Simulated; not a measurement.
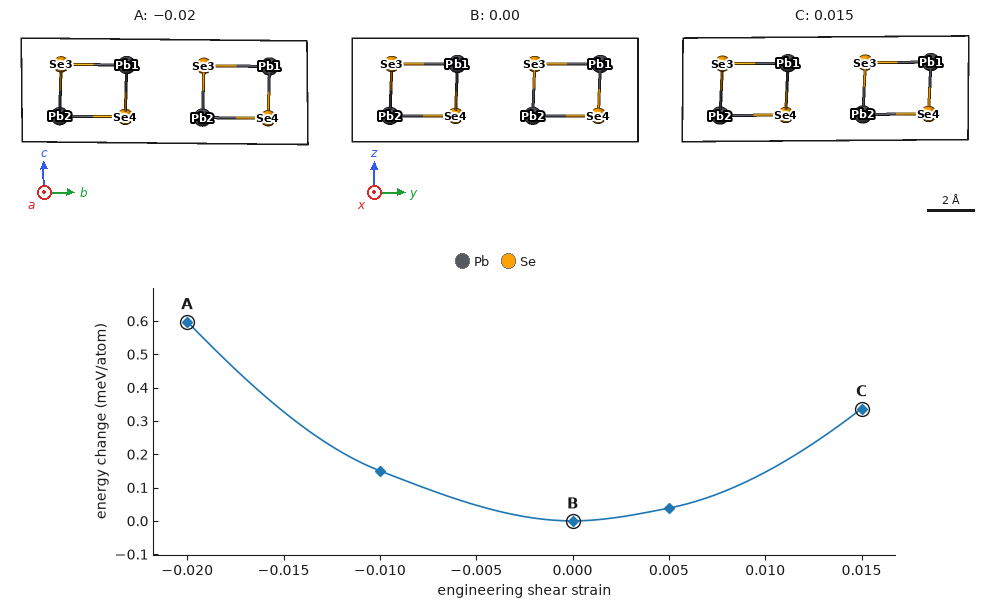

A scan of solid PbSe (Cmcm): the cell is strained in shear in the yz plane, with the atoms kept at their fractional coordinates. x, y and z are the Cartesian axes of the input. The lettered frames are marked on the plot. The picture is a ball-and-stick view of the conventional cell (2 times the calculation's cell), repeated 1 × 1 × 1 with one cell outlined, seen along the a axis. Lengths and directions refer to the drawn axes.

Method: DFT PBE+D3(BJ), scalar-relativistic, plane waves, PAW. Settings: plane-wave cutoff 420 eV; k-point mesh 8 × 8 × 6; occupations gaussian; smearing width 0.05 eV; no spin polarisation. Energies (free energies at the smearing named) are counted from the cell as listed in its source, which wasn't relaxed.

Q: What does the scan show?

A: The lowest computed point lies at the strain 0.00 (0.00 meV/atom). The end points stand at 0.60 meV/atom (−0.02) and 0.34 meV/atom (0.015). The unrelaxed reference is under a pressure of −0.9 GPa. The distortion takes the space group from Cmcm to C2/m. At the strain −0.02 the cell of the drawing goes b 12.268 → 12.269 Å, α 90.0° → 91.1°.

Cost: 5 of the runs behind this (PBE+D3(BJ) single point; inputs of 4 atoms) took 5.3 to 7.6 s of wall time each (median 7.4 s), on one thread (processor not recorded). The program was a development build.
